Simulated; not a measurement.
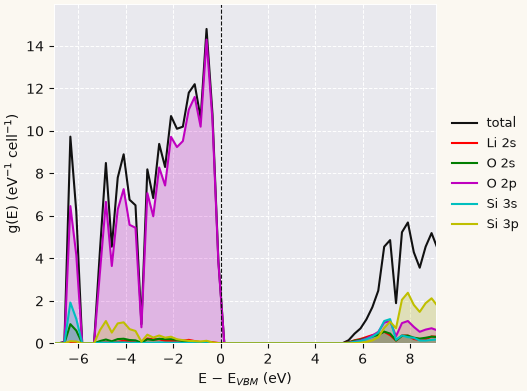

Density of states. Energies are counted from the top of the valence band. The partial curves are projected on Löwdin-orthogonalised atomic shells.

Input of the run:

```
crystal:
  lattice:
    - [4.656799, 0.0, 0.0]
    - [0.0, 4.92546, 0.0]
    - [-0.035135, 0.0, 6.099511]
  atoms:
    - { symbol: Li, position: [0.0, 0.162, 0.56] }
    - { symbol: Li, position: [0.5, 0.838, 0.06] }
    - { symbol: Li, position: [0.5, 0.325, 0.735] }
    - { symbol: Li, position: [0.0, 0.675, 0.235] }
    - { symbol: Be, position: [0.52, 0.33, 0.245] }
    - { symbol: Be, position: [0.02, 0.67, 0.745] }
    - { symbol: Si, position: [0.0, 0.17, 0.0] }
    - { symbol: Si, position: [0.5, 0.83, 0.5] }
    - { symbol: O, position: [0.355, 0.16, 0.05] }
    - { symbol: O, position: [0.855, 0.84, 0.55] }
    - { symbol: O, position: [0.42, 0.15, 0.455] }
    - { symbol: O, position: [0.92, 0.85, 0.955] }
    - { symbol: O, position: [0.42, 0.65, 0.235] }
    - { symbol: O, position: [0.92, 0.35, 0.735] }
    - { symbol: O, position: [0.845, 0.345, 0.205] }
    - { symbol: O, position: [0.345, 0.655, 0.705] }
  symmetry: { tolerance: 0.0003 }
kpoints:
  mp_grid: { grid: [5, 5, 4], shift: [0, 0, 0] }
magnetization:
  spin_polarized: false
scf:
  occupations: { method: methfessel_paxton, width: 0.092 }
  lower_state_search: "off"
  max_iter: 200
hamiltonian:
  pseudopotentials: { kind: paw }
  xc: pbe
basis:
  ecutwfc: 420
  fft_grid_basis: typed
output:
  forces: true
  stress: true
  eigenvalues: true
  populations: true
  elf: true
  write_potential: true
  volumetric_format: npy
  dos:
    e_range: [-12, 8]
    de: 0.05
    projected: { site_lists: { Be: [Be], Li: [Li], O: [O], Si: [Si] } }
checkpoint:
  read: saved_state
```

Metal or insulator, going by the density of states?

There is a gap; over the k points computed it is 5.12 eV.

Where is the tallest peak in the window, and which states make it?

The tallest peak in the window is at −0.6 eV; by projected weight it is O 2p almost alone.

How wide is the upper valence band?

The upper group of valence states starts about 5.1 eV under the valence-band top, with a gap beneath it; it holds about 44 electrons a cell.

Which states form the band edges?

By projected weight, the top eV of the valence band is O 2p almost alone; the bottom eV of the conduction band is Li 2s (30 %), O 2s (25 %), O 2p (20 %) and Si 3s (15 %).

The atoms aren't at rest in this cell (largest force 7.9 eV/Å), so the relaxed material can differ. The cell is at 8 GPa in this functional.

Time and hardware: the run behind this (16 atoms in its input) took 36 s on one thread (processor not recorded). The program was a development build.
